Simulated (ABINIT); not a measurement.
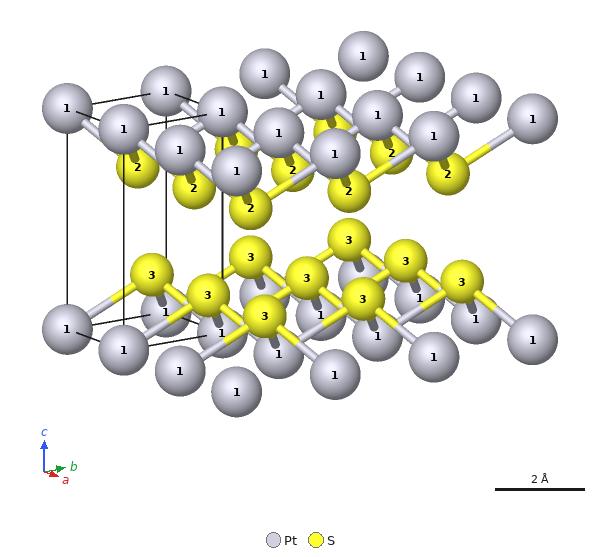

The input geometry (ball-and-stick view of the cell of the calculation, repeated 3 × 3 × 1, seen slightly off an axis; atoms are numbered from 1 in the order of the input).

## Single-point calculation of PtS$_{2}$

- system: PtS$_{2}$ (P-3m1, 3 atoms in the cell)
- method: Kohn-Sham DFT of a periodic cell, PBE, PseudoDojo NC SR PBE v0.4.1 standard, no spin polarisation (ABINIT 10.8.3)

The structure derives from an entry of the Crystallography Open Database.

**What the program printed**
```
.Version 10.8.3 of ABINIT
 Symmetries : space group P-3 m 1 (#164); Bravais hP (primitive hexag.)
================================================================================
 Values of the parameters that define the memory need of the present run
     intxc =       0    ionmov =       0      iscf =       7    lmnmax =       8
     lnmax =       8     mgfft =      54  mpssoang =       4    mqgrid =    3001
     natom =       3  nloc_mem =       1    nspden =       1   nspinor =       1
    nsppol =       1      nsym =      12    n1xccc =    2501    ntypat =       2
    occopt =       3   xclevel =       2
       mpw =        3676          nfft =       69984          nkpt =          28
================================================================================
================================================================================

--------------------------------------------------------------------------------
------------- Echo of variables that govern the present computation ------------
--------------------------------------------------------------------------------
 -outvars: echo values of preprocessed input variables --------
            acell      1.0000000000E+00  1.0000000000E+00  1.0000000000E+00 Bohr
              amu      1.95080000E+02  3.20660000E+01
             ecut      3.50000000E+01 Hartree
           enunit           2
              ixc          11
         kptrlatt        7    0    0      0    7    0      0    0    4
          kptrlen      3.80878080E+01
            natom           3
            nband          19
            ngfft          36      36      54
             nkpt          28
            nstep         100
             nsym          12
           ntypat           2
           occopt           3
        prtebands           0
           prteig           0
           prtelf           1
           prtpot           1
         prtvclmb           1
           prtvha           1
            prtwf           0
            rprim      6.6956776048E+00  0.0000000000E+00  0.0000000000E+00
                      -3.3478388024E+00  5.7986269013E+00  0.0000000000E+00
                       0.0000000000E+00  0.0000000000E+00  9.5219519968E+00
          spgroup         164
           tolvrs      1.00000000E-10
           tsmear      1.83746611E-03 Hartree
            typat      1  2  2
           xangst      0.0000000000E+00  0.0000000000E+00  0.0000000000E+00
                       1.7715999988E+00  1.0228337362E+00  3.8949923974E+00
                      -6.5562370303E-17  2.0456674724E+00  1.1438075992E+00
            xcart      0.0000000000E+00  0.0000000000E+00  0.0000000000E+00
                       3.3478388024E+00  1.9328756338E+00  7.3604688935E+00
                      -1.2389492404E-16  3.8657512675E+00  2.1614831033E+00
             xred      0.0000000000E+00  0.0000000000E+00  0.0000000000E+00
                       6.6666666667E-01  3.3333333333E-01  7.7300000000E-01
                       3.3333333333E-01  6.6666666667E-01  2.2700000000E-01
            znucl       78.00000   16.00000

================================================================================

 chkinp: Checking input parameters for consistency.

================================================================================
== DATASET  1 ==================================================================

--- !DatasetInfo
iteration_state: {dtset: 1, }
dimensions: {natom: 3, nkpt: 28, mband: 19, nsppol: 1, nspinor: 1, nspden: 1, mpw: 3676, }
cutoff_energies: {ecut:  35.0, pawecutdg:  -1.0, }
electrons: {nelect:   3.00000000E+01, charge:   0.00000000E+00, occopt:   3.00000000E+00, tsmear:   1.83746611E-03, }
meta: {optdriver: 0, ionmov: 0, optcell: 0, iscf: 7, paral_kgb: 0, }
...

 Exchange-correlation functional for the present dataset will be:
  GGA: Perdew-Burke-Ernzerhof functional - ixc=11
  J.P.Perdew, K.Burke, M.Ernzerhof, PRL 77, 3865 (1996)

 Real(R)+Recip(G) space primitive vectors, cartesian coordinates (Bohr,Bohr^-1):
 R(1)=  6.6956776  0.0000000  0.0000000  G(1)=  0.1493501  0.0862273  0.0000000
 R(2)= -3.3478388  5.7986269  0.0000000  G(2)=  0.0000000  0.1724546  0.0000000
 R(3)=  0.0000000  0.0000000  9.5219520  G(3)=  0.0000000  0.0000000  0.1050205
 Unit cell volume ucvol=  3.6969680E+02 bohr^3
 Angles (23,13,12)=  9.00000000E+01  9.00000000E+01  1.20000000E+02 degrees

 getcut: wavevector=  0.0000  0.0000  0.0000  ngfft=  36  36  54
         ecut(hartree)=     35.000   => boxcut(ratio)=   2.01887

--- Pseudopotential description ------------------------------------------------
- pspini: atom type   1  psp file is ./Pt.upf
12 -101130 3 -1 1374                          pspcod,pspxc,lmax,lloc,mmax
     nproj     2     2     2     2

- pspini: atom type   2  psp file is ./S.upf
12 -101130 2 -1 1146                          pspcod,pspxc,lmax,lloc,mmax
     nproj     2     2     2     0

   1.33729513E+03                                ecore*ucvol(ha*bohr**3)
--------------------------------------------------------------------------------

================================================================================

--- !BeginCycle
iteration_state: {dtset: 1, }
solver: {iscf: 7, nstep: 100, nline: 4, wfoptalg: 0, }
tolerances: {tolvrs: 1.00E-10, }
...

     iter   Etot(hartree)      deltaE(h)  residm     vres2
 ETOT  1  -152.37406981271    -1.524E+02 1.280E-01 1.214E+03
 ETOT  2  -152.20927719880     1.648E-01 1.571E-02 2.760E+03
 ETOT  3  -152.69639943213    -4.871E-01 4.631E-03 1.077E+01
 ETOT  4  -152.69817473758    -1.775E-03 1.026E-03 7.695E-01
 ETOT  5  -152.69826508560    -9.035E-05 5.650E-04 3.002E-02
 ETOT  6  -152.69827035244    -5.267E-06 3.259E-04 1.871E-02
 ETOT  7  -152.69827241966    -2.067E-06 2.143E-04 1.490E-03
 ETOT  8  -152.69827264681    -2.271E-07 1.665E-04 9.362E-06
 ETOT  9  -152.69827264736    -5.467E-10 7.599E-05 6.569E-07
 ETOT 10  -152.69827264745    -8.706E-11 5.092E-05 2.421E-08
 ETOT 11  -152.69827264745    -1.307E-12 2.350E-05 1.255E-10
 ETOT 12  -152.69827264745    -4.093E-12 1.556E-05 3.864E-12

 At SCF step   12       vres2   =  3.86E-12 < tolvrs=  1.00E-10 =>converged.

 Compute ELF
--------------------------------------------------------------------------------

 Compute kinetic energy density

 Compute gradient of the electron density
 Electron Localization Function (ELF) [min:0;max:1]
)     Maximum=    9.5007E-01  at reduced coord.    0.6667    0.3333    0.6111
)     Minimum=    5.2634E-08  at reduced coord.    0.3333    0.6667    0.2222
   Integrated=    1.3461E+02

--------------------------------------------------------------------------------
 End of ELF section

 Cartesian components of stress tensor (hartree/bohr^3)
  sigma(1 1)= -3.75656888E-04  sigma(3 2)=  0.00000000E+00
  sigma(2 2)= -3.75656888E-04  sigma(3 1)=  0.00000000E+00
  sigma(3 3)= -3.21283692E-04  sigma(2 1)=  0.00000000E+00

--- !ResultsGS
iteration_state: {dtset: 1, }
comment   : Summary of ground state results
lattice_vectors:
- [  6.6956776,   0.0000000,   0.0000000, ]
- [ -3.3478388,   5.7986269,   0.0000000, ]
- [  0.0000000,   0.0000000,   9.5219520, ]
lattice_lengths: [   6.69568,    6.69568,    9.52195, ]
lattice_angles: [ 90.000,  90.000, 120.000, ] # degrees, (23, 13, 12)
lattice_volume:   3.6969680E+02
convergence: {deltae: -4.093E-12, res2:  3.864E-12, residm:  1.556E-05, diffor: null, }
etotal    :  -1.52698273E+02
entropy   :   0.00000000E+00
fermie    :   2.98919805E-01
cartesian_stress_tensor: # hartree/bohr^3
- [ -3.75656888E-04,   0.00000000E+00,   0.00000000E+00, ]
- [  0.00000000E+00,  -3.75656888E-04,   0.00000000E+00, ]
- [  0.00000000E+00,   0.00000000E+00,  -3.21283692E-04, ]
pressure_GPa:   1.0519E+01
xred      :
- [  0.0000E+00,   0.0000E+00,   0.0000E+00, Pt]
- [  6.6667E-01,   3.3333E-01,   7.7300E-01,  S]
- [  3.3333E-01,   6.6667E-01,   2.2700E-01,  S]
cartesian_forces: # hartree/bohr
- [ -6.70244642E-30,  -3.48269332E-29,  -0.00000000E+00, ]
- [  1.34048928E-29,  -2.32179555E-29,  -2.41555588E-02, ]
- [ -6.70244642E-30,   5.80448887E-29,   2.41555588E-02, ]
force_length_stats: {min:   3.54660128E-29, max:   2.41555588E-02, mean:   1.61037058E-02, }
...

 Integrated electronic density in atomic spheres:
 ------------------------------------------------
 Atom  Sphere_radius  Integrated_density
    1        2.00000         14.49017840
    2        2.00000          3.92477805
    3        2.00000          3.92477805
================================================================================

 ----iterations are completed or convergence reached----

 Mean square residual over all n,k,spin=   65.215E-09; max=  15.558E-06
 reduced coordinates (array xred) for    3 atoms
       0.000000000000      0.000000000000      0.000000000000
       0.666666666667      0.333333333333      0.773000000000
       0.333333333333      0.666666666667      0.227000000000
 rms dE/dt=  1.0843E-01; max dE/dt=  2.3001E-01; dE/dt below (all hartree)
    1       0.000000000000      0.000000000000      0.000000000000
    2      -0.000000000000      0.000000000000      0.230008071081
    3       0.000000000000     -0.000000000000     -0.230008071081

 cartesian coordinates (angstrom) at end:
    1      0.00000000000000     0.00000000000000     0.00000000000000
    2      1.77159999880500     1.02283373620511     3.89499239737218
    3     -0.00000000000000     2.04566747241022     1.14380759922831

 cartesian forces (hartree/bohr) at end:
    1     -0.00000000000000    -0.00000000000000    -0.00000000000000
    2      0.00000000000000    -0.00000000000000    -0.02415555877183
    3     -0.00000000000000     0.00000000000000     0.02415555877183
 frms,max,avg= 1.1387040E-02 2.4155559E-02   0.000E+00  0.000E+00  0.000E+00 h/b

 cartesian forces (eV/Angstrom) at end:
    1     -0.00000000000000    -0.00000000000000    -0.00000000000000
    2      0.00000000000000    -0.00000000000000    -1.24212877393579
    3     -0.00000000000000     0.00000000000000     1.24212877393579
 frms,max,avg= 5.8554512E-01 1.2421288E+00   0.000E+00  0.000E+00  0.000E+00 e/A
 length scales=  1.000000000000  1.000000000000  1.000000000000 bohr
              =  0.529177210544  0.529177210544  0.529177210544 angstroms
 Fermi (or HOMO) energy (hartree) =   0.29892   Average Vxc (hartree)=  -0.40225
 Eigenvalues (hartree) for nkpt=  28  k points:
 kpt#   1, nband= 19, wtk=  0.00510, kpt=  0.0000  0.0000  0.0000 (reduced coord)
  -3.37727   -1.69383   -1.69383   -1.68735   -0.28740   -0.16782    0.02598    0.02598
   0.03106    0.13880    0.13880    0.21943    0.24272    0.24272    0.28042    0.37522
   0.37522    0.46051    0.49655
      occupation numbers for kpt#   1
   2.00000    2.00000    2.00000    2.00000    2.00000    2.00000    2.00000    2.00000
   2.00000    2.00000    2.00000    2.00000    2.00000    2.00000    1.99992    0.00000
   0.00000    0.00000    0.00000
 prteigrs : prtvol=0 or 1, do not print more k-points.

 Fermi (or HOMO) energy (eV) =   8.13402   Average Vxc (eV)= -10.94585
 Eigenvalues (   eV  ) for nkpt=  28  k points:
 kpt#   1, nband= 19, wtk=  0.00510, kpt=  0.0000  0.0000  0.0000 (reduced coord)
 -91.90006  -46.09159  -46.09159  -45.91518   -7.82048   -4.56673    0.70704    0.70704
   0.84530    3.77684    3.77684    5.97097    6.60463    6.60463    7.63053   10.21026
  10.21026   12.53118   13.51179
 prteigrs : prtvol=0 or 1, do not print more k-points.

--- !EnergyTerms
iteration_state     : {dtset: 1, }
comment             : Components of total free energy in Hartree
kinetic             :  4.50543725980290E+01
hartree             :  4.46900915417474E+01
xc                  : -3.01661937520401E+01
Ewald energy        : -8.93083635253723E+01
psp_core            :  3.61727540655357E+00
local_psp           : -1.37620465182893E+02
non_local_psp       :  1.10350110349598E+01
internal            : -1.52698271879015E+02
'-kT*entropy'       : -7.68436127005613E-07
total_energy        : -1.52698272647451E+02
total_energy_eV     : -4.15513167610392E+03
band_energy         : -1.53305711748048E+01
...

 Cartesian components of stress tensor (hartree/bohr^3)
  sigma(1 1)= -3.75656888E-04  sigma(3 2)=  0.00000000E+00
  sigma(2 2)= -3.75656888E-04  sigma(3 1)=  0.00000000E+00
  sigma(3 3)= -3.21283692E-04  sigma(2 1)=  0.00000000E+00

-Cartesian components of stress tensor (GPa)         [Pressure=  1.0519E+01 GPa]
- sigma(1 1)= -1.10522072E+01  sigma(3 2)=  0.00000000E+00
- sigma(2 2)= -1.10522072E+01  sigma(3 1)=  0.00000000E+00
- sigma(3 3)= -9.45249257E+00  sigma(2 1)=  0.00000000E+00

== END DATASET(S) ==============================================================
================================================================================

 -outvars: echo values of variables after computation  --------
            acell      1.0000000000E+00  1.0000000000E+00  1.0000000000E+00 Bohr
           etotal     -1.5269827265E+02
            fcart     -6.7024464191E-30 -3.4826933199E-29 -0.0000000000E+00
                       1.3404892838E-29 -2.3217955466E-29 -2.4155558772E-02
                      -6.7024464191E-30  5.8044888665E-29  2.4155558772E-02
            rprim      6.6956776048E+00  0.0000000000E+00  0.0000000000E+00
                      -3.3478388024E+00  5.7986269013E+00  0.0000000000E+00
                       0.0000000000E+00  0.0000000000E+00  9.5219519968E+00
           strten     -3.7565688805E-04 -3.7565688802E-04 -3.2128369203E-04
                       0.0000000000E+00  0.0000000000E+00  0.0000000000E+00
           xangst      0.0000000000E+00  0.0000000000E+00  0.0000000000E+00
                       1.7715999988E+00  1.0228337362E+00  3.8949923974E+00
                      -6.5562370303E-17  2.0456674724E+00  1.1438075992E+00
             xred      0.0000000000E+00  0.0000000000E+00  0.0000000000E+00
                       6.6666666667E-01  3.3333333333E-01  7.7300000000E-01
                       3.3333333333E-01  6.6666666667E-01  2.2700000000E-01
 Calculation completed.
```

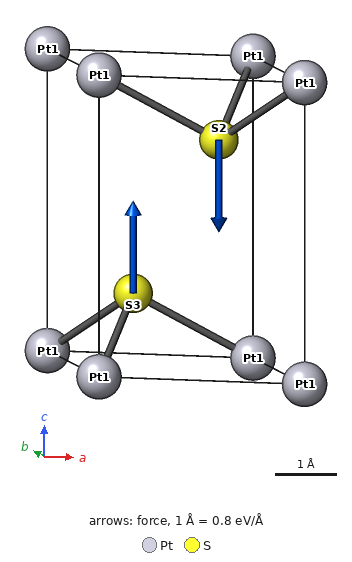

Forces on the atoms as blue arrows (ball-and-stick view of the cell of the calculation, seen slightly off an axis; atoms are numbered from 1 in the order of the input). The largest act on S2, S3 (1.24 eV/Å). The geometry is not a stationary point of this energy.

This output came from the following input.

**Input file**
```
# Pseudopotentials
pp_dirpath "./"
pseudos "Pt.upf, S.upf"

# Structure
acell 3*1.0
rprim
     6.6956776048     0.0000000000     0.0000000000
    -3.3478388024     5.7986269013     0.0000000000
     0.0000000000     0.0000000000     9.5219519968
ntypat 2
znucl 78 16
natom 3
typat 1 2 2
xred
     0.0000000000     0.0000000000     0.0000000000
     0.6666666667     0.3333333333     0.7730000000
     0.3333333333     0.6666666667     0.2270000000

# Plane-wave basis
ecut 35.0

# k points
kptopt 1
ngkpt 7 7 4
nshiftk 1
shiftk 0.0 0.0 0.0

# Exchange and correlation
ixc 11

# Bands and occupations
nband 19
occopt 3
tsmear 0.05 eV

# SCF cycle
nstep 100
tolvrs 1.0e-10

# Output
iomode 3
prtwf 0
prteig 0
prtebands 0
enunit 2
prtden 1
prtvha 1
prtvclmb 1
prtpot 1
prtelf 1
```

Launch command:
```bash
abinit run.abi > log 2>&1
```

**Results in brief**

```tsv
quantity	value
outcome	converged
space group (tolerance 0.01 Å)	P-3m1 (164)
electrons treated	30
free energy	−4155.1317 eV
Fermi energy	8.134 eV
gap on the k-point mesh	0.83 eV
pressure	10.52 GPa
largest force (length of the vector)	1.242 eV/Å
hardware	1 thread of Arm Neoverse V2, 24 GiB of memory available, shared host
wall time	63 s
peak memory	0.1 GiB
```

**Remarks**

Points of doubt noted for this run: cutoff too low for stress. Spin–orbit coupling is left out, which matters for Pt. The cell is under a pressure of 10.5 GPa at this level, so it is not at its equilibrium volume.
